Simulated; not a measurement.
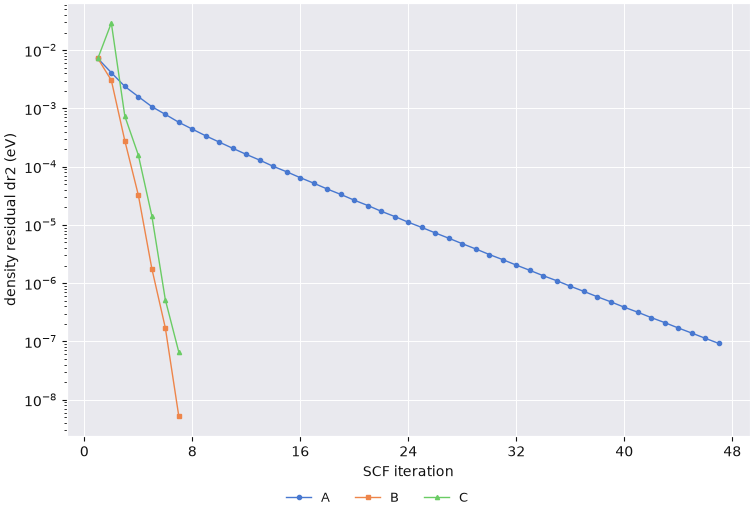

The same cell was run with different SCF settings; each curve is one run.
The run: LiH$_{3}$O$_{2}$ (C2/m, 12 atoms in the cell), by DFT, PBE, PAW, plane waves, scalar-relativistic; cutoff 420 eV, 3×3×6 k-mesh, Fermi–Dirac smearing of 0.05 eV.
All start from atomic densities corrected by a trained network.

A: linear mixing, beta 0.1, no preconditioner
B: default SCF settings
C: Anderson, beta 1.0, history 4, no preconditioner

### Which runs converged, and in how many iterations?

Run B converged in 7 iterations. Run C converged in 7 iterations. Run A converged in 47 iterations.

The converged runs agree in energy within 1 meV per atom.

Time and hardware: 3 timed runs behind this (inputs of 12 atoms) needed 0.94 to 2.5 s of wall time each, on 2 threads of Intel Xeon Platinum 8559C (Emerald Rapids). The hosts were shared, and the program was a development build.
